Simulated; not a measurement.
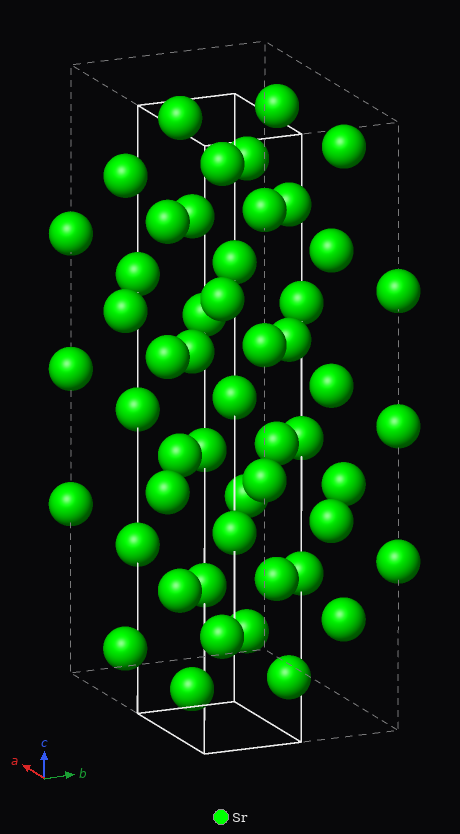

Structure drawing (spheres-only), viewed from a general direction. A block of 2×2×1 cells is shown, with one drawn cell (a repeat of the simulation cell) in solid outline.

- The element is strontium.
- Within 0.01 Å the space group is R-3m (No. 166), rhombohedral (trigonal R): α-samarium (9R) type.
- The cell holds nine atoms.
- Each Sr has twelve Sr.

Origin of the cell: a structure listed in the Materials Project. Atoms and cell were optimised with DFT PBEsol, scalar-relativistic, plane waves, PAW.

Time and hardware: the PBEsol cell relaxation behind this (3 atoms in its input) took 2.9 min of wall time on one thread (processor not recorded). The program was a development build.
